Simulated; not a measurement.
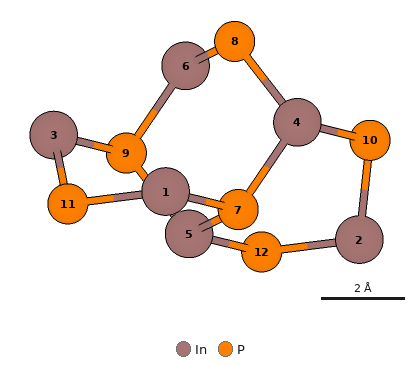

Fig. 1: The input geometry (ball-and-stick view of the molecule without its box, seen at a tilt; atoms are numbered from 1 in the order of the input). An atom can appear more than once, as a periodic image. Bond lengths as drawn: In–P 2.58 to 2.59 Å.

**InP: geometry relaxation (part 1 of 4)**

System: InP (12 atoms in the cell).
Method: DFT PBE, scalar-relativistic, plane waves, PAW, spin-polarised.

The structure derives from a Materials Project entry. It belongs to a series of runs on one base structure; here: cluster of 12 atoms cut as a sphere about point 0.26 0.45 0.45. Figures and captions count atoms from 1; the log counts them from 0 in places.

Log:
```
Engine: dft, x86_64-unknown-linux-gnu
Pseudopotentials: kind: paw
Pseudopotential: In, paw, valence charge 13, recommended cutoff 420 eV (normal), In.paw
Pseudopotential: P, paw, valence charge 5, recommended cutoff 420 eV (normal), P.paw
Functional definition: PBE
  parameter kappa = 0.804
  parameter beta = 0.06672455060314922
  exchange = pbe_x(kappa = kappa, mu = beta*pi^2/3)
  correlation = pbe_c(beta = beta)
Crystal: 12 atoms, lattice volume = 2940.431 Å³
Basis set: ecut = 420 eV, 57507 PW (Γ), exchange–correlation on 180×192×240 points (8 copies of the dense FFT grid, shifted against one another)
Bands: 69, of which v1, the nominal top of the filled ones, is band 54 counted from 1 (53 counted from 0)
Symmetry: 1 space group operations
Space group: P1 (ITA 1), of the structure as read, at distance tolerance 1.4e-4 Å
Magnetic group: BNS 1.1 (UNI 1), of the structure as read, at distance tolerance 1.4e-4 Å
k-points: 1
Non-local potential: In, projectors of the file, l = 0: 2, l = 1: 2, l = 2: 2, l = 3: 2
Non-local potential: P, projectors of the file, l = 0: 2, l = 1: 2, l = 2: 2
PAW form: soft (Blöchl's): semilocal exchange-correlation on the pseudo side does not see the compensation charge
PAW one-centre angular grid: In, 590 points (default); XC on 64 Gauss nodes
PAW one-centre angular grid: P, 110 points (default); XC on 64 Gauss nodes
Initial density: superposition of atomic densities (neutral atoms: chi_scale 0, normalization atom)
Starting moments: Σ|m| = 4.8 μB on 12 of 12 sites
Initial wavefunctions: pseudopotential atomic-orbital guess
Functional: x = pbe(κ = 0.804, μ = 0.2195149727645171), c = pbe(β = 0.06672455060314922)
SCF iter   1: F=—  HF=-38114.255701 eV  |F-HF|=—  |Δ(HF+E_count)|=         —  Δρ=9.72e-3 (↑8.52e-3 ↓9.72e-3)  dr2=2.63e1  dr2_m=6.91e-1  M=0.022 μB ∫|m|=0.523 μB  β_m=0.30  ethr=3.10e-3  ⟨swp⟩=7.0  Hψ=562  notcnv=0  defer=5
preconditioner: auto → Resta (q_TF=auto, 1.573 Å⁻¹)  ε∞=1.4  [insulator: Δε(μ)=0.162 eV  Ē_g=11.726 eV  σ=0.050 eV  W_gap=0.98  n_scr=208 (ndim 8)  ℏωp=7.1 eV  f_vac=0.759  D(μ)=1.63/eV (n_scr^D=0)  ε∞_Penn≈1.4  vacuum switching on, ρ_ref=1.0e-2 e/Å³]
spin=Collinear: Resta preconditioning applied to the charge; magnetization (m = ρ↑ − ρ↓) channel mixes plain (no charge-response kernel on spin).
SCF iter   2: F=—  HF=-38111.585409 eV  |F-HF|=—  |Δ(HF+E_count)|=    2.67e0  Δρ=7.63e-3 (↑6.84e-3 ↓7.63e-3)  dr2=3.25e1  dr2_m=2.94e-1  M=2.000 μB ∫|m|=2.047 μB  β_m=0.30  ethr=3.10e-3  ⟨swp⟩=3.0  Hψ=287  notcnv=0  defer=20
SCF iter   3: F=—  HF=-38113.648548 eV  |F-HF|=—  |Δ(HF+E_count)|=    2.06e0  Δρ=8.39e-3 (↑7.72e-3 ↓8.39e-3)  dr2=6.08e1  dr2_m=2.13e-1  M=1.924 μB ∫|m|=1.988 μB  β_m=0.30  ethr=3.10e-3  ⟨swp⟩=4.0  Hψ=229  notcnv=0  defer=14
SCF iter   4: F=—  HF=-38109.836235 eV  |F-HF|=—  |Δ(HF+E_count)|=    3.81e0  Δρ=3.39e-3 (↑3.30e-3 ↓3.39e-3)  dr2=2.12e0  dr2_m=1.33e-1  M=1.968 μB ∫|m|=2.085 μB  β_m=0.30  ethr=3.10e-3  ⟨swp⟩=5.0  Hψ=360  notcnv=0  defer=10
SCF iter   5: F=—  HF=-38109.747567 eV  |F-HF|=—  |Δ(HF+E_count)|=   8.87e-2  Δρ=3.04e-3 (↑2.49e-3 ↓3.04e-3)  dr2=1.45e0  dr2_m=9.47e-2  M=1.983 μB ∫|m|=2.137 μB  β_m=0.30  ethr=1.96e-3  ⟨swp⟩=3.0  Hψ=198  notcnv=0  defer=10
SCF iter   6: F=—  HF=-38109.764870 eV  |F-HF|=—  |Δ(HF+E_count)|=   1.73e-2  Δρ=2.26e-3 (↑2.16e-3 ↓2.26e-3)  dr2=1.80e0  dr2_m=4.93e-2  M=2.000 μB ∫|m|=2.219 μB  β_m=0.30  ethr=1.35e-3  ⟨swp⟩=3.0  Hψ=180  notcnv=0  defer=10
SCF iter   7: F=—  HF=-38109.758431 eV  |F-HF|=—  |Δ(HF+E_count)|=   6.44e-3  Δρ=1.74e-3 (↑1.34e-3 ↓1.74e-3)  dr2=7.51e-1  dr2_m=3.72e-2  M=2.029 μB ∫|m|=2.332 μB  β_m=0.30  ethr=1.35e-3  ⟨swp⟩=3.0  Hψ=180  notcnv=0  defer=10
SCF iter   8: F=—  HF=-38109.733110 eV  |F-HF|=—  |Δ(HF+E_count)|=   2.53e-2  Δρ=1.08e-3 (↑1.08e-3 ↓1.05e-3)  dr2=6.24e-2  dr2_m=2.67e-2  M=2.004 μB ∫|m|=2.395 μB  β_m=0.30  ethr=6.95e-4  ⟨swp⟩=1.5  Hψ=161  notcnv=0  defer=10
SCF iter   9: F=—  HF=-38109.752874 eV  |F-HF|=—  |Δ(HF+E_count)|=   1.98e-2  Δρ=8.88e-4 (↑8.08e-4 ↓8.88e-4)  dr2=1.55e-2  dr2_m=1.83e-2  M=2.004 μB ∫|m|=2.461 μB  β_m=0.30  ethr=5.78e-5  ⟨swp⟩=2.0  Hψ=183  notcnv=0  defer=10
Mixer restart at iter 9: flushing history
spin-set hold released at iteration 9 (site moments contracting): the magnetisation degrees of freedom join the quasi-Newton model from the next iteration; the mixer history was flushed
SCF iter  10: F=—  HF=-38109.771257 eV  |F-HF|=—  |Δ(HF+E_count)|=   1.84e-2  Δρ=7.19e-4 (↑7.19e-4 ↓6.54e-4)  dr2=1.98e-2  dr2_m=1.16e-2  M=2.003 μB ∫|m|=2.521 μB  β_m=0.34  ethr=1.44e-5  ⟨swp⟩=2.0  Hψ=172  notcnv=0  defer=10
SCF iter  11: F=—  HF=-38109.786899 eV  |F-HF|=—  |Δ(HF+E_count)|=   1.56e-2  Δρ=6.82e-4 (↑5.31e-4 ↓6.82e-4)  dr2=5.13e-2  dr2_m=8.30e-3  M=2.003 μB ∫|m|=2.568 μB  β_m=0.13  ethr=1.44e-5  ⟨swp⟩=2.0  Hψ=177  notcnv=0  defer=10
SCF iter  12: F=—  HF=-38109.794305 eV  |F-HF|=—  |Δ(HF+E_count)|=   7.41e-3  Δρ=4.73e-4 (↑4.00e-4 ↓4.73e-4)  dr2=5.23e-3  dr2_m=4.86e-3  M=2.002 μB ∫|m|=2.640 μB  β_m=0.14  ethr=1.44e-5  ⟨swp⟩=2.0  Hψ=185  notcnv=0  defer=10
SCF iter  13: F=—  HF=-38109.806945 eV  |F-HF|=—  |Δ(HF+E_count)|=   1.26e-2  Δρ=2.65e-4 (↑2.38e-4 ↓2.65e-4)  dr2=1.01e-3  dr2_m=1.60e-3  M=2.001 μB ∫|m|=2.750 μB  β_m=0.25  ethr=4.84e-6  ⟨swp⟩=2.5  Hψ=184  notcnv=0  defer=10
SCF iter  14: F=—  HF=-38109.810497 eV  |F-HF|=—  |Δ(HF+E_count)|=   3.55e-3  Δρ=2.54e-4 (↑1.74e-4 ↓2.54e-4)  dr2=1.47e-3  dr2_m=1.15e-3  M=2.001 μB ∫|m|=2.814 μB  β_m=0.25  ethr=9.31e-7  ⟨swp⟩=3.0  Hψ=197  notcnv=0  defer=10
SCF iter  15: F=—  HF=-38109.813657 eV  |F-HF|=—  |Δ(HF+E_count)|=   3.16e-3  Δρ=1.83e-4 (↑1.83e-4 ↓1.68e-4)  dr2=1.09e-3  dr2_m=7.84e-4  M=2.000 μB ∫|m|=2.879 μB  β_m=0.28  ethr=9.31e-7  ⟨swp⟩=2.0  Hψ=177  notcnv=0  defer=10
SCF iter  16: F=—  HF=-38109.816225 eV  |F-HF|=—  |Δ(HF+E_count)|=   2.57e-3  Δρ=1.62e-4 (↑1.56e-4 ↓1.62e-4)  dr2=3.36e-4  dr2_m=6.54e-4  M=2.000 μB ∫|m|=2.949 μB  β_m=0.46  ethr=9.31e-7  ⟨swp⟩=2.0  Hψ=200  notcnv=0  defer=10
SCF iter  17: F=—  HF=-38109.818353 eV  |F-HF|=—  |Δ(HF+E_count)|=   2.13e-3  Δρ=1.68e-4 (↑1.36e-4 ↓1.68e-4)  dr2=3.56e-4  dr2_m=6.09e-4  M=2.000 μB ∫|m|=3.009 μB  β_m=0.58  ethr=3.11e-7  ⟨swp⟩=4.0  Hψ=301  notcnv=0  defer=10
SCF iter  18: F=—  HF=-38109.821771 eV  |F-HF|=—  |Δ(HF+E_count)|=   3.42e-3  Δρ=1.50e-4 (↑1.36e-4 ↓1.50e-4)  dr2=5.44e-4  dr2_m=5.24e-4  M=2.000 μB ∫|m|=3.105 μB  β_m=0.68  ethr=3.11e-7  ⟨swp⟩=3.0  Hψ=277  notcnv=0  defer=10
SCF iter  19: F=—  HF=-38109.825394 eV  |F-HF|=—  |Δ(HF+E_count)|=   3.62e-3  Δρ=1.38e-4 (↑1.38e-4 ↓1.35e-4)  dr2=1.29e-3  dr2_m=4.42e-4  M=2.000 μB ∫|m|=3.235 μB  β_m=0.44  ethr=3.11e-7  ⟨swp⟩=3.0  Hψ=294  notcnv=0  defer=10
SCF iter  20: F=—  HF=-38109.827835 eV  |F-HF|=—  |Δ(HF+E_count)|=   2.44e-3  Δρ=1.45e-4 (↑1.45e-4 ↓1.02e-4)  dr2=8.93e-4  dr2_m=3.73e-4  M=2.000 μB ∫|m|=3.326 μB  β_m=0.63  ethr=3.11e-7  ⟨swp⟩=3.0  Hψ=277  notcnv=0  defer=10
SCF iter  21: F=—  HF=-38109.830147 eV  |F-HF|=—  |Δ(HF+E_count)|=   2.31e-3  Δρ=1.24e-4 (↑1.24e-4 ↓9.50e-5)  dr2=8.54e-4  dr2_m=2.81e-4  M=2.000 μB ∫|m|=3.450 μB  β_m=0.89  ethr=3.11e-7  ⟨swp⟩=3.0  Hψ=279  notcnv=0  defer=10
SCF iter  22: F=—  HF=-38109.832799 eV  |F-HF|=—  |Δ(HF+E_count)|=   2.65e-3  Δρ=2.02e-4 (↑1.42e-4 ↓2.02e-4)  dr2=1.75e-2  dr2_m=1.53e-4  M=2.000 μB ∫|m|=3.443 μB  β_m=0.56  ethr=3.11e-7  ⟨swp⟩=3.0  Hψ=265  notcnv=0  defer=10  recentre
SCF iter  23: F=—  HF=-38109.830911 eV  |F-HF|=—  |Δ(HF+E_count)|=   1.89e-3  Δρ=1.20e-4 (↑6.48e-5 ↓1.20e-4)  dr2=2.17e-3  dr2_m=1.65e-4  M=2.000 μB ∫|m|=3.391 μB  β_m=0.42  ethr=3.11e-7  ⟨swp⟩=3.0  Hψ=246  notcnv=0  defer=10
SCF iter  24: F=—  HF=-38109.831220 eV  |F-HF|=—  |Δ(HF+E_count)|=   3.08e-4  Δρ=9.24e-5 (↑6.83e-5 ↓9.24e-5)  dr2=3.36e-4  dr2_m=1.53e-4  M=2.000 μB ∫|m|=3.392 μB  β_m=0.14  ethr=3.11e-7  ⟨swp⟩=2.5  Hψ=234  notcnv=0  defer=10
SCF iter  25: F=—  HF=-38109.831986 eV  |F-HF|=—  |Δ(HF+E_count)|=   7.66e-4  Δρ=6.22e-5 (↑6.22e-5 ↓5.23e-5)  dr2=8.34e-5  dr2_m=8.13e-5  M=2.000 μB ∫|m|=3.452 μB  β_m=0.41  ethr=3.11e-7  ⟨swp⟩=2.5  Hψ=196  notcnv=0  defer=10
SCF iter  26: F=—  HF=-38109.832654 eV  |F-HF|=—  |Δ(HF+E_count)|=   6.68e-4  Δρ=4.07e-5 (↑4.07e-5 ↓2.97e-5)  dr2=1.42e-4  dr2_m=2.35e-5  M=2.000 μB ∫|m|=3.520 μB  β_m=0.45  ethr=7.72e-8  ⟨swp⟩=3.5  Hψ=286  notcnv=0  defer=10
SCF iter  27: F=—  HF=-38109.832709 eV  |F-HF|=—  |Δ(HF+E_count)|=   5.54e-5  Δρ=3.00e-5 (↑3.00e-5 ↓2.50e-5)  dr2=1.46e-4  dr2_m=1.42e-5  M=2.000 μB ∫|m|=3.543 μB  β_m=0.50  ethr=7.72e-8  ⟨swp⟩=3.0  Hψ=272  notcnv=0  defer=10
SCF iter  28: F=—  HF=-38109.832737 eV  |F-HF|=—  |Δ(HF+E_count)|=   2.72e-5  Δρ=2.25e-5 (↑1.40e-5 ↓2.25e-5)  dr2=7.34e-5  dr2_m=6.59e-6  M=2.000 μB ∫|m|=3.533 μB  β_m=0.43  ethr=7.72e-8  ⟨swp⟩=2.0  Hψ=181  notcnv=0  defer=10
SCF iter  29: F=—  HF=-38109.832741 eV  |F-HF|=—  |Δ(HF+E_count)|=   3.96e-6  Δρ=1.66e-5 (↑1.65e-5 ↓1.66e-5)  dr2=3.18e-5  dr2_m=5.77e-6  M=2.000 μB ∫|m|=3.538 μB  β_m=0.38  ethr=6.80e-8  ⟨swp⟩=2.0  Hψ=153  notcnv=0  defer=10
SCF iter  30: F=—  HF=-38109.832752 eV  |F-HF|=—  |Δ(HF+E_count)|=   1.13e-5  Δρ=1.29e-5 (↑1.29e-5 ↓1.02e-5)  dr2=4.06e-6  dr2_m=3.42e-6  M=2.000 μB ∫|m|=3.540 μB  β_m=0.45  ethr=2.08e-8  ⟨swp⟩=26.0  Hψ=1385  notcnv=0
SCF iter  31: F=—  HF=-38109.832765 eV  |F-HF|=—  |Δ(HF+E_count)|=   1.34e-5  Δρ=9.66e-6 (↑8.11e-6 ↓9.66e-6)  dr2=4.55e-6  dr2_m=1.94e-6  M=2.000 μB ∫|m|=3.546 μB  β_m=0.47  ethr=3.76e-9  ⟨swp⟩=15.0  Hψ=1188  notcnv=0
SCF iter  32: F=—  HF=-38109.832773 eV  |F-HF|=—  |Δ(HF+E_count)|=   7.74e-6  Δρ=7.69e-6 (↑7.69e-6 ↓7.37e-6)  dr2=9.65e-6  dr2_m=1.17e-6  M=2.000 μB ∫|m|=3.549 μB  β_m=0.40  ethr=3.76e-9  ⟨swp⟩=14.0  Hψ=1202  notcnv=0
SCF iter  33: F=—  HF=-38109.832776 eV  |F-HF|=—  |Δ(HF+E_count)|=   3.52e-6  Δρ=6.20e-6 (↑6.20e-6 ↓6.01e-6)  dr2=3.03e-6  dr2_m=8.73e-7  M=2.000 μB ∫|m|=3.550 μB  β_m=0.37  ethr=3.76e-9  ⟨swp⟩=13.5  Hψ=1113  notcnv=0
SCF iter  34: F=—  HF=-38109.832780 eV  |F-HF|=—  |Δ(HF+E_count)|=   3.94e-6  Δρ=5.45e-6 (↑5.45e-6 ↓4.29e-6)  dr2=1.07e-6  dr2_m=5.97e-7  M=2.000 μB ∫|m|=3.554 μB  β_m=0.45  ethr=2.81e-9  ⟨swp⟩=14.0  Hψ=1201  notcnv=0
SCF iter  35: F=—  HF=-38109.832783 eV  |F-HF|=—  |Δ(HF+E_count)|=   3.10e-6  Δρ=4.03e-6 (↑3.70e-6 ↓4.03e-6)  dr2=1.30e-6  dr2_m=3.56e-7  M=2.000 μB ∫|m|=3.557 μB  β_m=0.51  ethr=9.87e-10  ⟨swp⟩=13.5  Hψ=1196  notcnv=0
SCF iter  36: F=-38109.832784 eV  HF=-38109.832785 eV  |F-HF|=5.53e-7  |Δ(HF+E_count)|=   1.40e-6  Δρ=3.24e-6 (↑3.23e-6 ↓3.24e-6)  dr2=1.24e-6  dr2_m=2.25e-7  M=2.000 μB ∫|m|=3.558 μB  ethr=9.87e-10  ⟨swp⟩=13.0  Hψ=1093  notcnv=0
SCF 1 converged in 36 iterations: F = -38109.832784 eV  dr2 = 1.24e-6
  greatest PAW one-centre occupation: 0.983 electrons in one spin orbital (limit 2), on the In atom at site 1 (counted from 0), in its partial waves of l = 2
relax step   1: F+E_penalty+E_count = -38109.83278435 eV  Δ(F+E_penalty+E_count) = +0.000e0 eV  max|allowed force component| = 1.318e0 eV/Å  Δτ_max = 0.0000 Å  (36 SCF iters, dr2 threshold 2.25e-5 eV, accepted)
Initial density: handed on by an earlier stage of this run
Starting moments: Σ|m| = 4.8 μB on 12 of 12 sites; this step starts from the density that it was given
Initial wavefunctions: those handed on with the density
iter 1 solved again at ethr=2.27e-4 eV; its pass at ethr=3.10e-3 eV (dr2=2.45e-1 eV) is discarded
```

The PBE relaxation behind this (12 atoms in its input) took 5.3 min on 4 threads of Intel Xeon 6975P-C (Granite Rapids), with a peak memory of 2.5 GiB. Launch command: `dft run input.yaml --threads 4 --pin off --max-ram 11264MiB --backend cpu --events-out ev --progress --plain --runs-dir out`. The host was shared with other jobs. The program was a development build.
